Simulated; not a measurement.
# Calculations on Ti

## 1. Relaxation

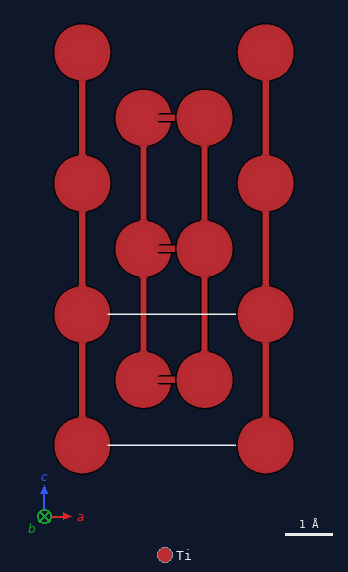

Starting structure of a crystal of Ti (set up in P6/mmm). Style: ball-and-stick. Shown: the cell of the calculation, repeated 1 × 1 × 3 with one cell outlined, along the b axis.

All numbers below come from an electronic-structure code, DFT PBEsol, scalar-relativistic, plane waves, PAW.

Input file:
```yaml
crystal:
  lattice:
    - [4.5673748306, 0.0, 0.0]
    - [-2.2836874153, 3.9554626319, 0.0]
    - [0.0, 0.0, 2.82624427]
  atoms:
    - { symbol: Ti, position: [0.0, 0.0, 0.0] }
    - { symbol: Ti, position: [0.33333333, 0.66666667, 0.5] }
    - { symbol: Ti, position: [0.66666667, 0.33333333, 0.5] }
basis:
  ecutwfc: 420
kpoints:
  mp_grid: { grid: [12, 12, 14] }
hamiltonian:
  xc: pbesol
scf:
  occupations: { method: gaussian, width: 0.1 }
output:
  forces: true
  stress: true
  eigenvalues: true
relax:
  adjacent_minimum: "off"
  f_tol: 0.005
  max_steps: 80
  cell: { stress_tol: 0.05 }
```

Command:
```bash
dft run input.yaml --threads 2 --pin off --max-ram 5120MiB --backend cpu --events-out ev --progress --plain --runs-dir out
```

### Predict the outcome.

No atom moves by more than 0.005 Å relative to the cell. Cell: a = b 4.567 → 4.515 Å (−1.1 %), c 2.826 → 2.799 Å (−1.0 %). Volume −3.2 %. Some distances before and after: Ti1–Ti2 2.992 → 2.959 Å, Ti2–Ti3 2.637 → 2.607 Å, Ti1–Ti1 2.826 → 2.799 Å. The space group stays P6/mmm (No. 191). The energy falls by 6.5 meV per atom in 3 accepted moves (4 points after the start). All forces vanish by symmetry, so only the cell relaxes. The pressure goes from −3.71 to −0.01 GPa. The SCF was repeated once at an unchanged geometry on a basis and grid sized afresh for the cell, which shifted the energy by less than 0.05 meV per atom at most.

The end point in the same view:

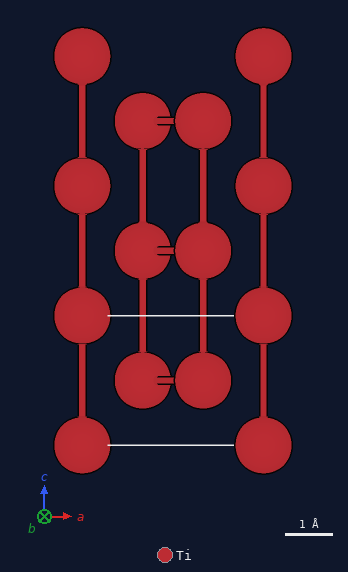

## 2. Relaxation

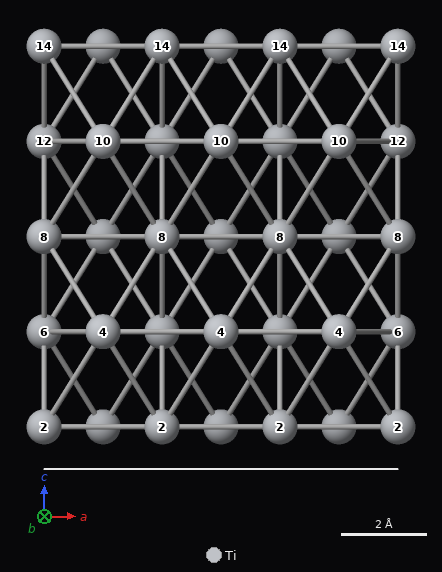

This is the input geometry for a relaxation of a slab of composition Ti (cut from the P6/mmm phase). The picture is a ball-and-stick view of the 3 × 1 repeat of the cell, outlined in the plane, without the vacuum (origin shifted), seen along the b axis.

Case: (1 1 0) slab, atoms relaxed. The slab is the (1 1 0) face of Ti.

Level of theory: DFT PBEsol, scalar-relativistic, plane waves, PAW.

Input file:
```yaml
crystal:
  lattice:
    - [2.7987936483, 0.0, 0.0]
    - [0.0, 7.8207117874, 0.0]
    - [0.0, 0.0, 24.0305801114]
  atoms:
    - { symbol: Ti, position: [0.0, 0.5, 0.3121023282] }
    - { symbol: Ti, position: [0.5, 0.1666666667, 0.3121023282] }
    - { symbol: Ti, position: [0.5, 0.8333333333, 0.3121023282] }
    - { symbol: Ti, position: [0.0, 0.0, 0.4060511641] }
    - { symbol: Ti, position: [0.5, 0.6666666667, 0.4060511641] }
    - { symbol: Ti, position: [0.5, 0.3333333333, 0.4060511641] }
    - { symbol: Ti, position: [0.0, 0.5, 0.5] }
    - { symbol: Ti, position: [0.5, 0.1666666667, 0.5] }
    - { symbol: Ti, position: [0.5, 0.8333333333, 0.5] }
    - { symbol: Ti, position: [0.0, 0.0, 0.5939488359] }
    - { symbol: Ti, position: [0.5, 0.6666666667, 0.5939488359] }
    - { symbol: Ti, position: [0.5, 0.3333333333, 0.5939488359] }
    - { symbol: Ti, position: [0.0, 0.5, 0.6878976718] }
    - { symbol: Ti, position: [0.5, 0.1666666667, 0.6878976718] }
    - { symbol: Ti, position: [0.5, 0.8333333333, 0.6878976718] }
basis:
  ecutwfc: 420
kpoints:
  mp_grid: { grid: [12, 5, 1] }
hamiltonian:
  xc: pbesol
scf:
  occupations: { method: gaussian, width: 0.1 }
output:
  forces: true
  eigenvalues: true
relax:
  adjacent_minimum: "off"
  f_tol: 0.02
  max_steps: 60
efield:
  axis: 3
  dipole_correction: true
  ramp_width: 0.04
```

Run as
```bash
dft run input.yaml --threads 2 --pin off --max-ram 5120MiB --backend cpu --events-out ev --progress --plain --runs-dir out
```

What does the optimiser find from here?

The largest moves, 0.18 Å, are those of Ti1 and Ti13. Ti13 goes along the normal (−c). The cell doesn't change. Some distances before and after: Ti11–Ti13 2.959 → 2.815 Å, Ti10–Ti14 2.959 → 2.860 Å, Ti11–Ti15 2.607 → 2.541 Å, Ti4–Ti8 2.959 → 2.999 Å. After 3 accepted moves (4 points after the start) the energy has fallen by 0.201 eV per cell of the calculation. The largest force component goes from 0.52 to 0.0041 eV/Å. The line search rejected the trial step at point 3 of the run, counted from 0.

The end point in the same view:

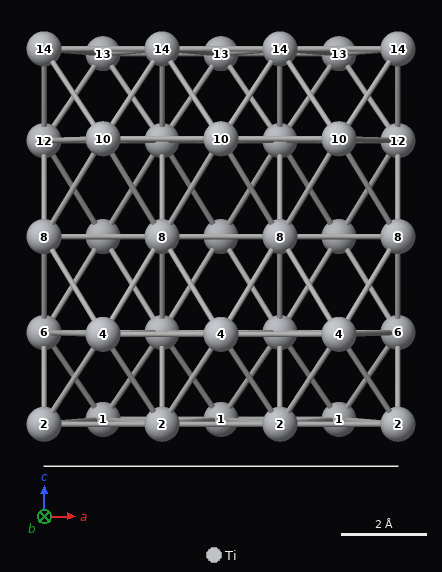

## 3. A change

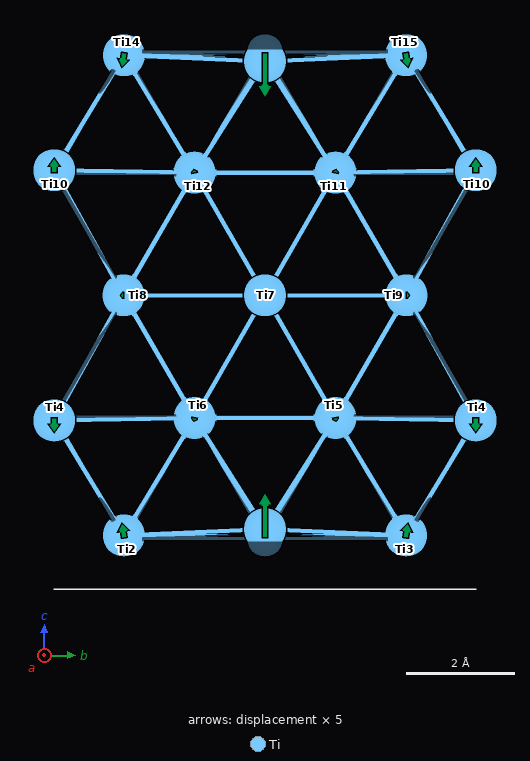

A (1 1 0) slab of Ti as cut from the relaxed bulk, drawn pale, and a changed version of it, drawn solid. The green arrows show how the atoms are displaced, magnified 5 times. The picture is a ball-and-stick view of the 2 × 1 repeat of the cell, outlined in the plane, without the vacuum, seen along the a axis.

These are results of an electronic-structure code, DFT PBEsol, scalar-relativistic, plane waves, PAW, not measurements. Set-up: plane-wave cutoff 420 eV; occupations gaussian; smearing width 0.1 eV; no spin polarisation. The k-mesh is chosen for each cell (12×5×15, 12×5×1).

Q: What was done to the structure, and with what result?

A: The atoms of the slab are relaxed at the bulk's in-plane cell. The surface energy (mean of the two faces) falls from 2.33 to 2.26 J/m². The top spacing, between the Ti3 and Ti3 planes, goes from 2.26 to 2.12 Å (−5.9 %), the bottom one (Ti3 to Ti3) from 2.26 to 2.12 Å (−5.9 %). The top plane rumples by 0.11 Å. The work function of the top face goes from 4.52 to 4.49 eV. The cell doesn't change. The largest moves relative to the structure's centre, 0.18 Å, are those of Ti atoms. Some distances before and after: Ti–Ti 2.959 → 2.815 to 2.999 Å, Ti–Ti 2.607 → 2.541 to 2.631 Å.

Wall-clock times, where recorded: PBEsol single point (2 runs, 3 to 15 atoms), 5 s to 2.4 min each; PBEsol relaxation (15 atoms), 9.3 min. They ran on 2 threads of Intel Xeon at 2.5 GHz (Skylake/Cascade Lake). Each time covers all that its run computed. The hosts were shared, so the times are rough. The program was a development build.
